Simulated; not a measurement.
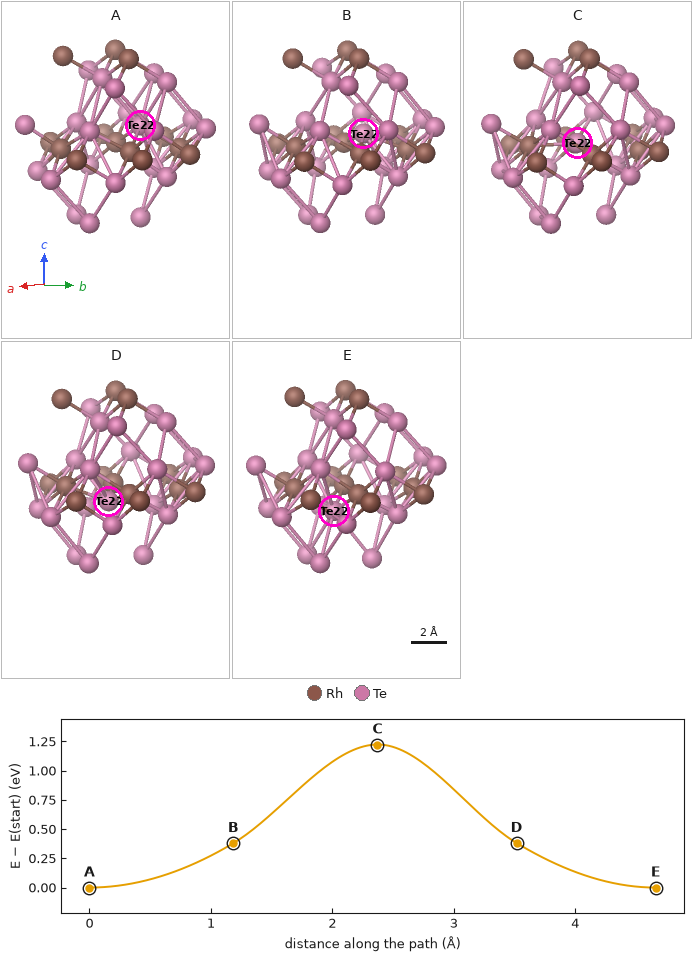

NEB run on a defect cell of composition Te$_{15}$Rh$_{8}$ with a Te vacancy (23 atoms in the cell). Images are numbered from 0 (start) to 4 (end). Frames A to E are images 0, 1, 2, 3, 4. Style: ball-and-stick. Shown: the atoms within 5.9 Å of the middle of the path, from a free direction. The moving atom is ringed, with any periodic copies. Bonds to atoms that aren't drawn are left out.

The calculation used DFT, PAW plane waves, PBE. Set-up: plane-wave cutoff 420 eV; k-point mesh 2 × 2 × 2; cold smearing 0.15 eV; 3 movable images; climbing image; force threshold 0.05 eV/Å; iteration limit 40.

Q: What happens along the path, and what is the barrier?

A: The two ends have the same energy, and the highest point, image 2, lies 1.22 eV above the start. It is a vacancy jump: a nearby atom moves into the empty site and leaves its own site empty. A Te atom travels furthest, 3.38 Å from end to end, along [2 −2 −3], on a path that bends up to 0.49 Å away from the straight line. At the highest image its nearest neighbour (Rh) is 2.52 Å away, against 2.64 Å at the start, and the surrounding atoms stand up to 0.37 Å off the mean of their end positions. The band is converged.

Limits of the set-up: the k-point mesh may be coarse for a cell with partly filled bands; the periodic images lie only 7.8 Å apart, so the values are limited by the cell's size.

Cost: the run behind this (23 atoms in its input) took 12 min of wall time on 4 threads of Intel Xeon 6975P-C (Granite Rapids), with a peak memory of 4.5 GiB. The command was `dft run input.yaml --threads 4 --pin off --max-ram 8192MiB --backend cpu --events-out ev --progress --plain --runs-dir out`. The host was shared with other jobs. The program was a development build.
